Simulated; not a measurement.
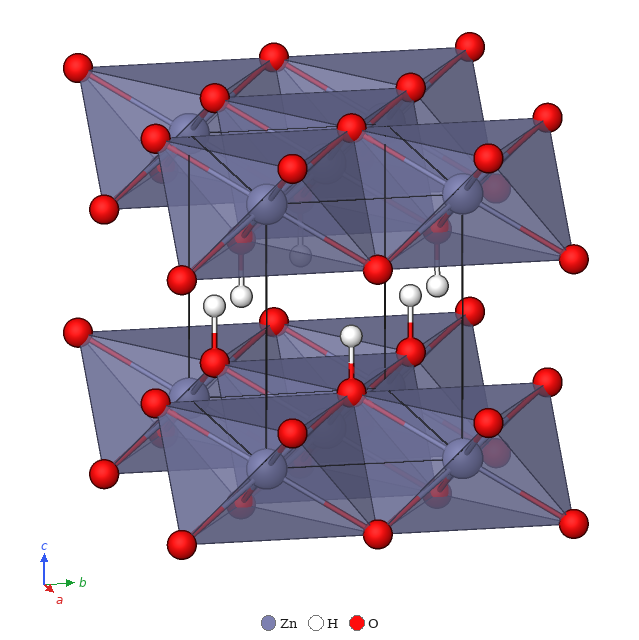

Polyhedral model, viewed slightly off an axis. The frame is the conventional unit cell; atoms at its boundary are shown with their periodic copies. A few atoms beyond the faces are included.

ZnH₂O₂, space group C2/m (No. 12), a = 5.498 Å, b = 3.363 Å, c = 4.524 Å, α = 90.00°, β = 90.00°, γ = 90.00°. It goes back to a structure listed in the Materials Project. The cell was then strained or its atoms displaced on purpose. It was the input of a calculation with the program.

This one geometry was computed with an electronic-structure code (DFT, plane waves, PAW) at three levels of theory: PBE, r2SCAN and HSE06.

> Which level gives the highest pressure at this volume, and what does that say about its equilibrium volume?

Highest: PBE (2.0 GPa), which points to the largest equilibrium volume. Lowest, with the smallest volume: r2SCAN (-3.5 GPa). Levels within 0.5 GPa of each other can't be told apart.

> How does the band gap change with the level of theory?

PBE: a gap of 2.34 eV, indirect; r2SCAN: a gap of 2.91 eV, indirect; HSE06: a gap of 4.23 eV, indirect.

> Collect the results in a table.

| level | cutoff (eV) | k-mesh of the run's cell | gap (eV) | pressure (GPa) |
| --- | --- | --- | --- | --- |
| PBE | 420 | 12×12×6 | 2.34 | 2.0 |
| r2SCAN | 500 | 12×12×6 | 2.91 | -3.5 |
| HSE06 | 420 | 6×6×4 | 4.23 | -2.5 |

Gaps are taken on the k-mesh or band path of each run.

Wall times with 5 atoms in the input: PBE single point, 5.4 s; r2SCAN single point, 15 s; HSE06 single point, 65 s. They ran on 4 threads of Arm Neoverse N1. Launch command: `dft run input.yaml --threads 4 --pin off --max-ram 4608MiB --backend cpu --events-out ev --progress --plain --runs-dir out`. Each time covers all that its run computed. The hosts were shared, and the program was a development build.
